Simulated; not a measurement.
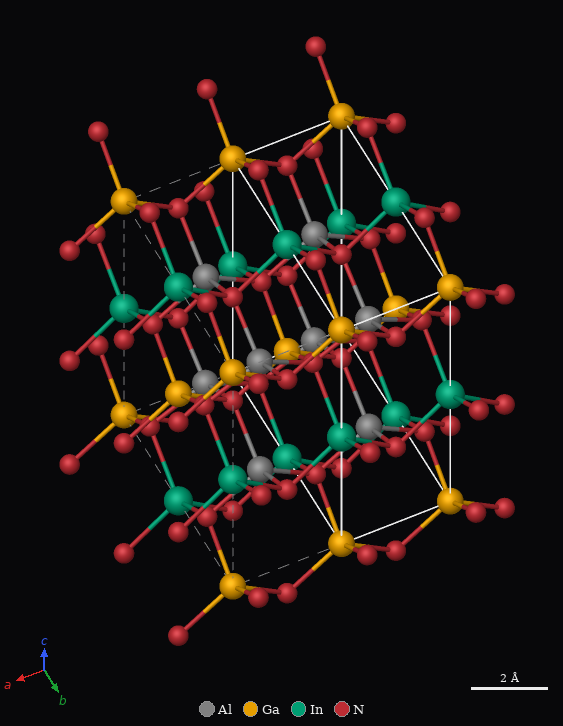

Ball-and-stick drawing of the structure, looking along [111]. A 2×1×1 array of cells is drawn; the conventional unit cell has the solid edges. A few atoms beyond the faces are included.

Cell dimensions are a = 3.219 Å, b = 6.457 Å, c = 9.132 Å, α = 90.00°, β = 90.00°, γ = 90.00°.

Bonds are drawn for Al–N up to 2.41 Å, Ga–N up to 2.51 Å, In–N up to 2.66 Å (cut-off distances).

The composition is Al$_{2}$InGaN$_{4}$.

> State the lattice type.

Base-centred orthorhombic.

> What lies around Al?

Each Al has four N in a distorted tetrahedral arrangement at about 1.9 to 2.0 Å.

> Give the coordination environment of Ga.

Each Ga has four N in a distorted tetrahedral arrangement at about 2.0 Å.

> In how many dimensions do the bonds extend?

The bonds build a three-dimensional framework.

Source of the structure: a structure listed in the Materials Project, with elements exchanged, so it need not be a known form of the compound. Cell shown after relaxation with the program, DFT r2SCAN, scalar-relativistic, plane waves, PAW.

Cost: the r2SCAN cell relaxation behind this (16 atoms in its input) took 5 min of wall time on 2 threads of Intel Xeon 6975P-C (Granite Rapids), with a peak memory of 1.2 GiB. The host was shared with other jobs. The program was a development build.
